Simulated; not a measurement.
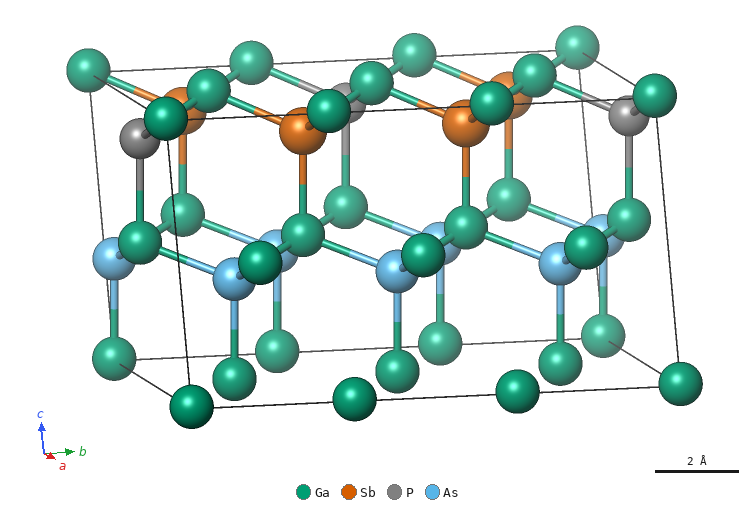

Structure drawing (ball-and-stick), viewed slightly off an axis. One conventional unit cell is framed, with atoms on its boundary repeated.

Contacts drawn as bonds: As–Ga up to 3.12 Å, Ga–P up to 2.98 Å, Ga–Sb up to 3.18 Å (cut-off distances).

The composition is Ga$_{6}$Sb$_{2}$As$_{3}$P.

**What lies around P?**

Four Ga in a tetrahedral arrangement at about 2.5 Å.

**What surrounds each Sb atom?**

Each Sb has four Ga in a tetrahedral arrangement at about 2.5 Å.

**What extended units do the bonds make?**

The bonds build a three-dimensional framework.

Starting structure: a structure listed in the Materials Project, with elements exchanged, so it need not be a known form of the compound. Earlier steps of the study, as a rule a relaxation of our own, may have changed the cell and positions, so they can lie some per cent off the listed ones. It was set up as input for a calculation with the program.

Run time: the r2SCAN cell relaxation behind this (12 atoms in its input) was stopped at its time limit after 16 min of wall time on 2 threads of AMD EPYC 7R43 (Zen 3), with a peak memory of 2.3 GiB. The host was shared, and the program was a development build.
